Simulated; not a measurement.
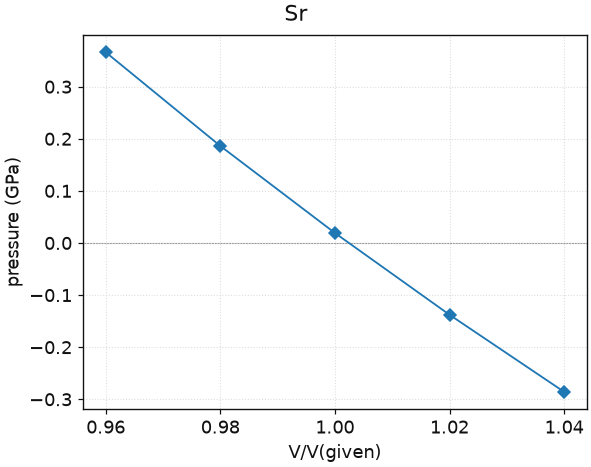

The figure shows the pressure against V/V(given) for Sr, space group I4_1/amd (No. 141).

The given structure:
```
Sr
1.0
    -3.70636    3.70636    2.02088
     3.70636   -3.70636    2.02088
     3.70636    3.70636   -2.02088
Sr
2
Cartesian
  0.0000 3.7064 1.0104
  0.0000 0.0000 0.0000
```

Method: periodic Kohn-Sham DFT of a crystal at fixed atoms, scaled to the stated factor times the given cell; pressure positive in compression. Level: r2SCAN.

```csv
setting,value
method,frozen-core PAW
relativity,scalar
k mesh,12×12×12
occupations,Fermi–Dirac
smearing width,0.05 eV
wave cutoff,500 eV
PAW set,soft_2
```

V(given) is 55.52 Å³/atom.

From this curve and the settings, what does the calculation give for the largest field gradient Vzz at the same points?

The largest field gradient Vzz falls from 0.256 1e21 V/m² at V/V(given) 0.96 to −0.232 1e21 V/m² at 1.04.

```csv
V/V(given),largest field gradient Vzz (1e21 V/m²)
0.96,0.256
0.98,0.113
1.00,-0.016
1.02,-0.131
1.04,-0.232
```

Caveats: PAW files made with PBE; no gap: field gradients move with the k mesh; the atomic fractions, and in a volume scan the shape, are frozen while scaling, which makes layered, chain and framework solids too stiff.

Run times: 5 timed runs behind this (inputs of 2 atoms) needed 36 to 58 s of wall time each (median 37 s), on one thread (processor not recorded). The program was a development build.
